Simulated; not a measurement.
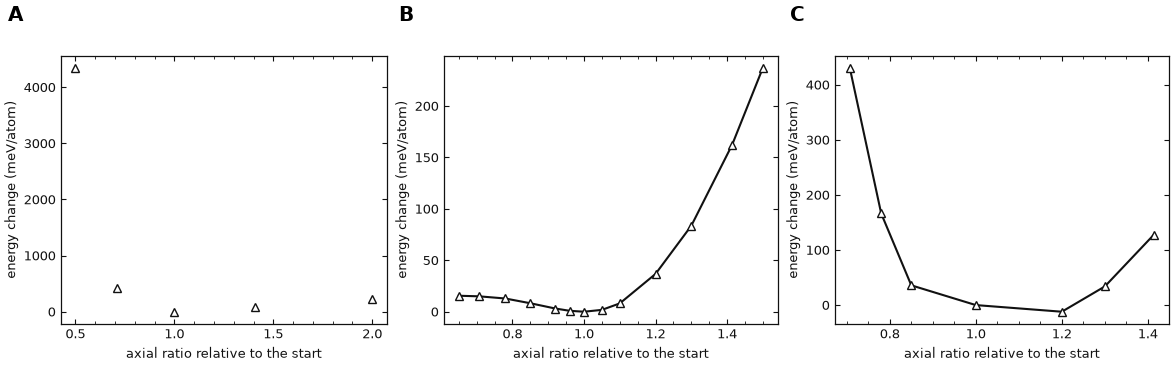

Each panel shows the energy change against relative axial ratio for one of these solids: Ca, Fm-3m (No. 225), 43.6 Å³/atom, path tetragonal; TiRh, Pm-3m (No. 221), 15.1 Å³/atom, path tetragonal; Zn, Im-3m (No. 229), 15.5 Å³/atom, path trigonal.

Calculation: deformation of a crystal at fixed volume, lengths along the axis scaled against those across it, fractional coordinates fixed, by plane-wave density functional theory with PAW datasets, free energies less that of the undisturbed cell, pressure positive in compression; scalar-relativistic. Level: PBE, no spin polarisation.

Question: Which panel belongs to which solid?

Answer: A is Zn (energy change from 0 meV/atom to 4345 meV/atom); B is Ca (energy change from 0 meV/atom to 237 meV/atom); C is TiRh (energy change from −12 meV/atom to 431 meV/atom).

For Ca, limits of the calculation: reference crystal is not relaxed.

For TiRh, limits of the calculation: reference crystal is not relaxed.

For Zn, limits of the calculation: reference crystal is not relaxed.

Cost: 25 of the runs behind this (PBE single point) needed 3 to 20 s of wall time each (median 8.9 s), on one thread of Arm Neoverse V1 (where recorded). Some hosts were shared with other jobs. The program was a development build.
